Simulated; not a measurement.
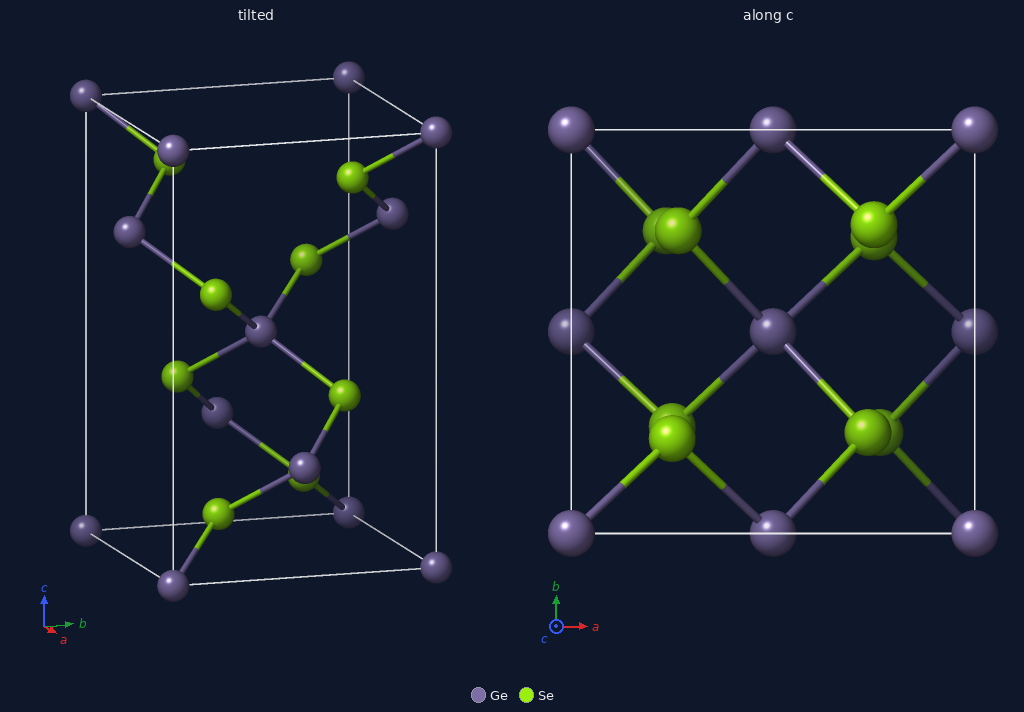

View slightly off an axis and along the c axis, drawn as a ball-and-stick model. The lines enclose the conventional unit cell; boundary atoms appear with their images.

GeSe2, space group I-42d (No. 122), a = 6.042 Å, b = 6.042 Å, c = 9.703 Å, α = 90.00°, β = 90.00°, γ = 90.00°. It derives from a structure listed in the Materials Project. Earlier steps of the study may have refined or changed the cell and positions. A calculation with the program used it as input.

This one geometry was computed with an electronic-structure code (DFT, plane waves, PAW) at four levels of theory: PBE, PBEsol, r2SCAN and PBE with spin-orbit coupling.

> Which level gives the highest pressure at this volume, and what does that say about its equilibrium volume?

Highest: PBE (0.0 GPa) and PBE with spin-orbit coupling (0.1 GPa), which points to the largest equilibrium volume. Lowest, with the smallest volume: PBEsol (-2.1 GPa) and r2SCAN (-2.0 GPa). Levels within 0.5 GPa of each other can't be told apart.

> How does the band gap change with the level of theory?

PBEsol: a gap of 1.55 eV, indirect; PBE with spin-orbit coupling: a gap of 1.55 eV, indirect; PBE: a gap of 1.61 eV, indirect; r2SCAN: a gap of 1.92 eV, indirect.

> Collect the results in a table.

| level | cutoff (eV) | k-mesh of the run's cell | gap (eV) | pressure (GPa) |
| --- | --- | --- | --- | --- |
| PBE | 420 | 6×6×6 | 1.61 | 0.0 |
| PBEsol | 420 | 6×6×6 | 1.55 | -2.1 |
| r2SCAN | 500 | 6×6×6 | 1.92 | -2.0 |
| PBE with spin-orbit coupling | 420 | 6×6×6 | 1.55 | 0.1 |

Gaps are taken on the k-mesh, the band path or extra points of each run.

Wall-clock times with 6 atoms in the input: PBE single point, 1.9 min; PBEsol single point, 5.1 min; r2SCAN single point, 8.2 min; PBE single point with spin-orbit coupling, 13 min. They ran on one thread of AMD EPYC (Zen 3) or Intel Xeon 6975P-C (Granite Rapids). Launch command: `dft run input.yaml --threads 1 --pin off --max-ram 2560MiB --backend cpu --events-out ev --progress --plain --runs-dir out`. This isn't a like-for-like benchmark. The hosts were shared, so the times are rough. The program was a development build.
